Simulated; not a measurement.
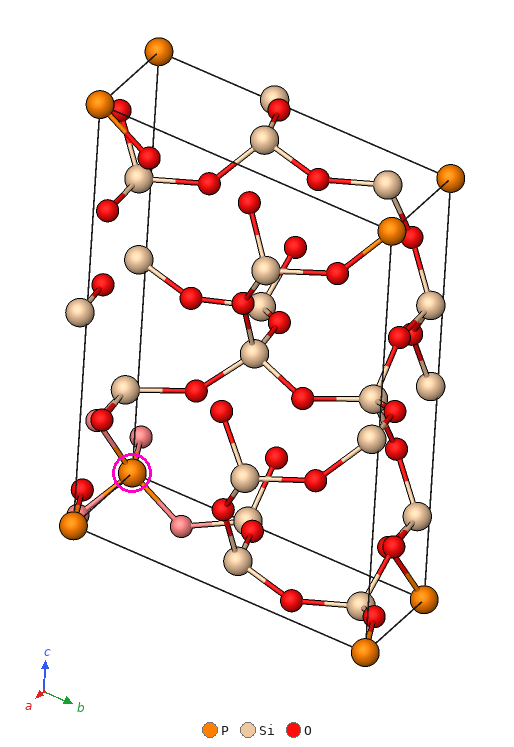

This ball-and-stick model is shown slightly off an axis. The outline marks the cell (the run's own, in a reduced setting). The neighbours of the ringed atom that lie outside the box are added in fainter colours.

The composition is Si$_{11}$PO$_{24}$.

What are the neighbours of Si?

Answer. Four O in a distorted tetrahedral arrangement.

Name the atom inside the ring and give its neighbours.

Answer. It is the only phosphorus atom in the cell, bonded to four O.

Describe the connectivity.

Answer. The bonds build a three-dimensional framework.

It goes back to a measured structure from the Crystallography Open Database, repeated into a supercell with a point defect put in. The atoms were relaxed in a fixed cell with the program, DFT, PBE, plane-wave PAW, scalar-relativistic.

Time and hardware: the run behind this (36 atoms in its input) took 14 min of wall time on 4 threads of Intel Xeon 6975P-C (Granite Rapids), with a peak memory of 3 GiB. The host was shared with other jobs. The program was a development build.
